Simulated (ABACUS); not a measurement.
## Geometry relaxation, with input and output: InP (part 1 of 2)

InP (F-43m, 2 atoms in the cell), computed with Kohn-Sham DFT of a periodic cell, AM05, SSSP 1.3 efficiency PBE, no spin polarisation (ABACUS 3.10.1).

The structure derives from an entry of the Crystallography Open Database.

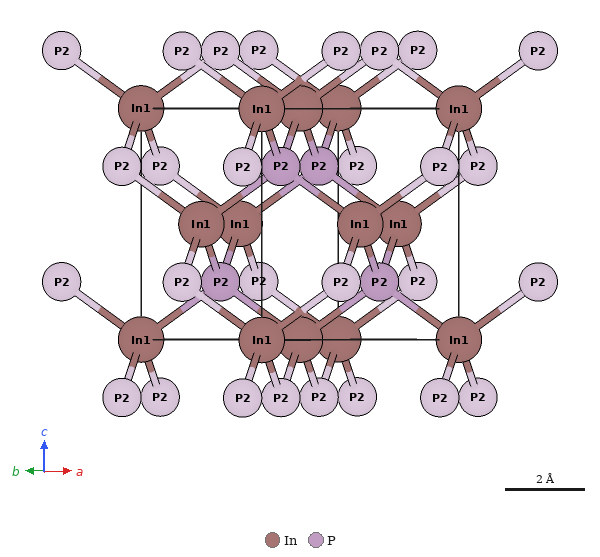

Figure 1. The starting structure (ball-and-stick view of the cell 4 times as large as that of the calculation, set on its symmetry axes, seen at an oblique angle; neighbours outside the cell are drawn fainter; atoms are numbered from 1 in the order of the input). Near neighbours in the crystal (not all of them lie inside the picture): In has 4 P at 2.54 Å; P has 4 In at 2.54 Å.

Input file
```
INPUT_PARAMETERS
suffix              InP
calculation         cell-relax
basis_type          pw
pseudo_dir          ./
latname             fcc
symmetry            1
dft_functional      GGA_X_AM05+GGA_C_AM05
ecutwfc             55
pseudo_rcut         10
nspin               1
nbands              13
ks_solver           dav
smearing_method     fd
smearing_sigma      0.00367493
scf_thr             1e-08
scf_nmax            100
mixing_type         broyden
mixing_beta         0.7
cal_force           1
cal_stress          1
ecutrho             440
relax_nmax          60
force_thr_ev        0.005
relax_method        cg
out_stru            1
stress_thr          0.2
kpar                4
```

File STRU
```
ATOMIC_SPECIES
In 114.8180 In.pbe-dn-rrkjus_psl.0.2.2.UPF
P 30.9738 P.pbe-n-rrkjus_psl.1.0.0.UPF

LATTICE_CONSTANT
11.0756848164

ATOMIC_POSITIONS
Direct

In
0.0
1
0.0000000000 0.0000000000 0.0000000000 1 1 1

P
0.0
1
0.2500000000 0.2500000000 0.2500000000 1 1 1
```

File KPT
```
K_POINTS
0
Gamma
6 6 6 0 0 0
```

Run on 4 threads of AMD EPYC (Zen 5), 16 GiB of memory available, shared host.

Launched with:
```bash
OMP_NUM_THREADS=1 mpirun -np 4 abacus > log
```

The program's output
```
ABACUS v3.10.1

               Atomic-orbital Based Ab-initio Computation at UStc

 ------------------------------------------------------------------------------------

 READING GENERAL INFORMATION
                           global_out_dir = OUT.InP/
                           global_in_card = INPUT
                               pseudo_dir = ./
                              orbital_dir =
                                    DSIZE = 4
                                    GSIZE = 1

 READING UNITCELL INFORMATION
                                    ntype = 2
                  lattice constant (Bohr) = 11.0757
              lattice constant (Angstrom) = 5.861

 READING ATOM TYPE 1
                               atom label = In
                      L=0, number of zeta = 1
                      L=1, number of zeta = 1
                      L=2, number of zeta = 1
             number of atom for this type = 1

 READING ATOM TYPE 2
                               atom label = P
                      L=0, number of zeta = 1
                      L=1, number of zeta = 1
                      L=2, number of zeta = 1
             number of atom for this type = 1

                        TOTAL ATOM NUMBER = 2
DIRECT COORDINATES
    atom                   x                   y                   z     mag                  vx                  vy                  vz
taud_In1            0.0000000000        0.0000000000        0.0000000000  0.0000        0.0000000000        0.0000000000        0.0000000000
taud_P1            0.2500000000        0.2500000000        0.2500000000  0.0000        0.0000000000        0.0000000000        0.0000000000

                          Volume (Bohr^3) = 339.666
                             Volume (A^3) = 50.3332

 Lattice vectors: (Cartesian coordinate: in unit of a_0)
                 -0.5                  +0                +0.5
                   +0                +0.5                +0.5
                 -0.5                +0.5                  +0
 Reciprocal vectors: (Cartesian coordinate: in unit of 2 pi/a_0)
                   -1                  -1                  +1
                   +1                  +1                  +1
                   -1                  +1                  -1
 The esolver type has been set to : ksdft_pw

                PAO radial cut off (Bohr) = 10

 Read in pseudopotential file is In.pbe-dn-rrkjus_psl.0.2.2.UPF
                     pseudopotential type = USPP
          exchange-correlation functional = PBE
                 nonlocal core correction = 1
                        valence electrons = 13
                                     lmax = 2
                           number of zeta = 3
                     number of projectors = 6
                           L of projector = 0
                           L of projector = 0
                           L of projector = 1
                           L of projector = 1
                           L of projector = 2
                           L of projector = 2
 XC functional updated to : GGA_X_AM05+GGA_C_AM05
          exchange-correlation functional = GGA_X_AM05+GGA_C_AM05
                PAO radial cut off (Bohr) = 10

 Read in pseudopotential file is P.pbe-n-rrkjus_psl.1.0.0.UPF
                     pseudopotential type = USPP
          exchange-correlation functional = PBE
                 nonlocal core correction = 1
                        valence electrons = 5
                                     lmax = 2
                           number of zeta = 2
                     number of projectors = 6
                           L of projector = 0
                           L of projector = 0
                           L of projector = 1
                           L of projector = 1
                           L of projector = 2
                           L of projector = 2
 XC functional updated to : GGA_X_AM05+GGA_C_AM05
          exchange-correlation functional = GGA_X_AM05+GGA_C_AM05
     initial pseudo atomic orbital number = 13

 SETUP THE ELECTRONS NUMBER
            electron number of element In = 13
      total electron number of element In = 13
             electron number of element P = 5
       total electron number of element P = 5
            AUTOSET number of electrons:  = 18
                           occupied bands = 9
                                   NBANDS = 13
                                   NLOCAL = 18

%%%%%%%%%%%%%%%%%%%%%%%%%%%%%%%%%%%%%%%%%%%%%%%%%%%%%%%%%%%%%%%%%%%%%%%%%%%%%%%%%%%%%%%%%%%%%%%%%%%%%%%%%%
 Warning: the number of valence electrons in pseudopotential > 3 for In: [Kr] 4d10 5s2 5p1
 Pseudopotentials with additional electrons can yield (more) accurate outcomes, but may be less efficient.
 If you're confident that your chosen pseudopotential is appropriate, you can safely ignore this warning.
%%%%%%%%%%%%%%%%%%%%%%%%%%%%%%%%%%%%%%%%%%%%%%%%%%%%%%%%%%%%%%%%%%%%%%%%%%%%%%%%%%%%%%%%%%%%%%%%%%%%%%%%%%

 SETUP THE PLANE WAVE BASIS
 energy cutoff for charge/potential (unit:Ry) = 220
            fft grid for charge/potential = [ 40, 40, 40 ]
                        fft grid division = [ 1, 1, 1 ]
        big fft grid for charge/potential = [ 54, 54, 54 ]
                                     nbxx = 157464
                                     nrxx = 64000

 SETUP PLANE WAVES FOR CHARGE/POTENTIAL
                    number of plane waves = 18763
                         number of sticks = 931

 PARALLEL PW FOR CHARGE/POTENTIAL
     PROC   COLUMNS(POT)             PW
        1            931          18763
 --------------- sum -------------------
        1            931          18763
                            number of |g| = 230
                                  max |g| = 683
                                  min |g| = 0

 energy cutoff for dense charge/potential (unit:Ry) = 440
      fft grid for dense charge/potential = [ 54, 54, 54 ]
                                     nrxx = 157464

 SETUP PLANE WAVES FOR dense CHARGE/POTENTIAL
                    number of plane waves = 52873
                         number of sticks = 1867

 PARALLEL PW FOR dense CHARGE/POTENTIAL
     PROC   COLUMNS(POT)             PW
        1           1867          52873
 --------------- sum -------------------
        1           1867          52873
                            number of |g| = 459
                                  max |g| = 1364
                                  min |g| = 0

----------- Double Check Mixing Parameters Begin ------------
mixing_type: broyden
mixing_beta: 0.7
mixing_gg0: 1
mixing_gg0_min: 0.1
mixing_ndim: 8
----------- Double Check Mixing Parameters End ------------

 LATTICE VECTORS: (CARTESIAN COORDINATE: IN UNIT OF A0)
                 -0.5                  +0                +0.5
                   +0                +0.5                +0.5
                 -0.5                +0.5                  +0
                       right hand lattice = 1
                                   NORM_A = 0.707107
                                   NORM_B = 0.707107
                                   NORM_C = 0.707107
                           ALPHA (DEGREE) = 60
                           BETA  (DEGREE) = 60
                           GAMMA (DEGREE) = 60

 The lattice vectors have been changed (STRU_SIMPLE.cif)

(for optimal symmetric configuration:)
                             BRAVAIS TYPE = 3
                     BRAVAIS LATTICE NAME = 03. Cubic F (face-centered)
                                    ibrav = 3
                                    IBRAV = 3
                                  BRAVAIS = FACE CENTERED CUBIC
                       LATTICE CONSTANT A = 1
Original cell was already a primitive cell.
                        ROTATION MATRICES = 48
              PURE POINT GROUP OPERATIONS = 24
                   SPACE GROUP OPERATIONS = 24
                                       C2 = 3
                                       C3 = 8
                                       C4 = 0
                                       C6 = 0
                                       S1 = 6
                                       S3 = 0
                                       S4 = 6
                                       S6 = 0
                              POINT GROUP = T_d
                                       C2 = 3
                                       C3 = 8
                                       C4 = 0
                                       C6 = 0
                                       S1 = 6
                                       S3 = 0
                                       S4 = 6
                                       S6 = 0
               POINT GROUP IN SPACE GROUP = T_d

 SETUP K-POINTS
                                    nspin = 1
                   Input type of k points = Monkhorst-Pack(Gamma)
                                   nkstot = 216
                       right hand lattice = 1
(for reciprocal lattice: )
                             BRAVAIS TYPE = 2
                     BRAVAIS LATTICE NAME = 02. Cubic I (body-centered)
                                    ibrav = 2
                       right hand lattice = 1
(for k-lattice: )
                             BRAVAIS TYPE = 2
                     BRAVAIS LATTICE NAME = 02. Cubic I (body-centered)
                                    ibrav = 2
                       right hand lattice = 1
                        ROTATION MATRICES = 48
                               nkstot_ibz = 16
K-POINTS REDUCTION ACCORDING TO SYMMETRY
     IBZ    DIRECT_X    DIRECT_Y    DIRECT_Z  WEIGHT  ibz2bz
       1  0.00000000  0.00000000  0.00000000  0.0046       0
       2  0.16666667  0.16666667  0.16666667  0.0370       1
       3  0.33333333  0.33333333  0.33333333  0.0370       2
       4  0.50000000  0.50000000  0.50000000  0.0185       3
       5  0.16666667  0.16666667  0.00000000  0.0278       7
       6  0.33333333  0.33333333  0.16666667  0.1111       8
       7  0.50000000  0.50000000  0.33333333  0.1111       9
       8  0.50000000  0.33333333  0.33333333  0.1111      10
       9  0.33333333  0.16666667  0.16666667  0.0556      11
      10  0.33333333  0.33333333  0.00000000  0.0278      14
      11  0.50000000  0.50000000  0.16666667  0.1111      15
      12 -0.33333333  0.33333333  0.33333333  0.0556      16
      13  0.50000000  0.50000000  0.00000000  0.0139      21
      14  0.50000000  0.33333333  0.16666667  0.1111      51
      15  0.50000000  0.33333333 -0.33333333  0.1111      52
      16  0.50000000  0.33333333 -0.16666667  0.0556      58

                               nkstot now = 16
[... K-POINTS DIRECT COORDINATES: 16 rows ...]

           k-point number in this process = 4
       minimum distributed K point number = 4
[... stars of the k points ...]

[... K-POINTS CARTESIAN COORDINATES: 4 rows ...]

[... K-POINTS DIRECT COORDINATES: 4 rows ...]

 SETUP PLANE WAVES FOR WAVE FUNCTIONS
     energy cutoff for wavefunc (unit:Ry) = 55
              fft grid for wave functions = [ 40, 40, 40 ]
                    number of plane waves = 2741
                         number of sticks = 253

 PARALLEL PW FOR WAVE FUNCTIONS
     PROC   COLUMNS(POT)             PW
        1            253           2741
 --------------- sum -------------------
        1            253           2741

 SETUP NONLOCAL PSEUDOPOTENTIALS IN PLANE WAVE BASIS
 In non-local projectors:
 projector 1 L=0
 projector 2 L=0
 projector 3 L=1
 projector 4 L=1
 projector 5 L=2
 projector 6 L=2
 P non-local projectors:
 projector 1 L=0
 projector 2 L=0
 projector 3 L=1
 projector 4 L=1
 projector 5 L=2
 projector 6 L=2
      TOTAL NUMBER OF NONLOCAL PROJECTORS = 36

 Init Non-Local PseudoPotential table :
 Init Non-Local-Pseudopotential done.

                                     npwx = 2362

 Make real space PAO into reciprocal space.
       max mesh points in Pseudopotential = 1057
     dq(describe PAO in reciprocal space) = 0.01
                                    max q = 1491

 number of pseudo atomic orbitals for In is 3
WARNING: norm of atomic wavefunction # 1 of atomic type In is 0.999987, renormalized
WARNING: norm of atomic wavefunction # 2 of atomic type In is 0.998154, renormalized

 number of pseudo atomic orbitals for P is 2
WARNING: norm of atomic wavefunction # 2 of atomic type P is 0.999973, renormalized

 -------------------------------------------
 STEP OF RELAXATION : 1
 -------------------------------------------
                                 init_chg = atomic

 PW ALGORITHM --------------- ION=   1  ELEC=   1--------------------------------

 Notice: Threshold on eigenvalues was too large.
 hsover_error=0.18 > DRHO=0.0970443
 Origin diag ethr = 0.01
 New diag ethr = 0.000539135

 Density error is 0.0980772720173
                          Error Threshold = 0.000539134952411
----------------------------------------------------------
     Energy           Rydberg                 eV
----------------------------------------------------------
 E_KohnSham     -158.2449518303      -2153.0330246277
 E_Harris       -159.4022715127      -2168.7791667159
 E_Fermi        0.4935242821         6.7147423378
----------------------------------------------------------

 PW ALGORITHM --------------- ION=   1  ELEC=   2--------------------------------

 Density error is 0.0105810847701
                          Error Threshold = 0.00054487373343
----------------------------------------------------------
     Energy           Rydberg                 eV
----------------------------------------------------------
 E_KohnSham     -158.2688629470      -2153.3583520607
 E_Harris       -157.7132030088      -2145.7982107502
 E_Fermi        0.5346646202         7.2744853534
----------------------------------------------------------

 PW ALGORITHM --------------- ION=   1  ELEC=   3--------------------------------

 Density error is 0.000648117178043
                          Error Threshold = 5.87838042784e-05
----------------------------------------------------------
     Energy           Rydberg                 eV
----------------------------------------------------------
 E_KohnSham     -158.2713593438      -2153.3923172806
 E_Harris       -158.2433304132      -2153.0109641160
 E_Fermi        0.5281399684         7.1857129112
----------------------------------------------------------

 PW ALGORITHM --------------- ION=   1  ELEC=   4--------------------------------

 Density error is 2.54593478025e-05
                          Error Threshold = 3.60065098913e-06
----------------------------------------------------------
     Energy           Rydberg                 eV
----------------------------------------------------------
 E_KohnSham     -158.2715164657      -2153.3944550343
 E_Harris       -158.2331659474      -2152.8726694647
 E_Fermi        0.5313968525         7.2300250935
----------------------------------------------------------
```
